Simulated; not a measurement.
Consider KMgF3.

The calculation's input:

```
crystal:
  lattice:
    - [3.97846823, 0.0, 0.0]
    - [0.0, 3.97846823, 0.0]
    - [0.0, 0.0, 3.97846823]
  atoms:
    - { symbol: K, position: [0.5, 0.5, 0.5] }
    - { symbol: Mg, position: [0.0, 0.0, 0.0] }
    - { symbol: F, position: [0.0, 0.5, 0.0] }
    - { symbol: F, position: [0.0, 0.0, 0.5] }
    - { symbol: F, position: [0.5, 0.0, 0.0] }
basis:
  ecutwfc: 420
kpoints:
  mp_grid: { grid: [6, 6, 6] }
hamiltonian:
  xc: pbe
scf:
  occupations: { method: gaussian, width: 0.02 }
output:
  forces: true
  stress: true
  eigenvalues: true
  write_density: true
  write_potential: true
  elf: true
  volumetric_format: npy
relax:
  adjacent_minimum: "off"
  f_tol: 0.005
  max_steps: 80
  cell: { stress_tol: 0.05 }
```

Run with:

```sh
dft run input.yaml --threads 8 --pin off --max-ram 14336MiB --backend cpu --events-out ev --progress --plain --runs-dir out
```

Below, planes, directions and counts refer to the conventional cell (a = 4.05 Å, b = 4.05 Å, c = 4.05 Å, α = 90.00°, β = 90.00°, γ = 90.00°).

The fields are those of the relaxed geometry.

Space group Pm-3m; a cell that goes back to a database of computed crystals (as listed there, or changed since), not necessarily the ambient phase.

Level of theory: DFT PBE, scalar-relativistic, plane waves, PAW.

Question: What can the converged valence pseudo-density and electron localisation function tell about the bonding?

Answer: Mg–F (2.03 Å): ρ is about 0.32 e/Å³ halfway; the ELF peaks at about 0.80 in the valence shell of F, 0.7 Å from its nucleus, and is about 0.25 at the midpoint: a closed-shell, largely ionic contact.
K–F (2.87 Å): the density is about 0.07 e/Å³ at the midpoint; the ELF is about 0 at the midpoint; an ionic contact with no shared pair.

Question: Metal or insulator at this level of theory?

Answer: It is gapped, with a Kohn–Sham gap of 7.0 eV at the computed k-points (the band edges may lie off the mesh, which would make the gap smaller).

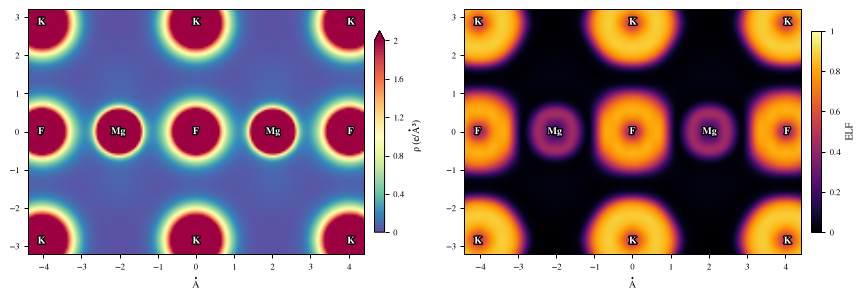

Computed valence pseudo-density and electron localisation function on the (011̄) plane of the conventional cell, in this order. 

Core electrons are frozen (PAW), and the valence fields are smoothed inside the atomic spheres.

The PBE cell relaxation behind this (5 atoms in its input) took 5.6 s of wall time on 8 threads of Arm Neoverse N1, with a peak memory of 0.39 GiB. The host was shared, so the time is rough. The program was a development build.
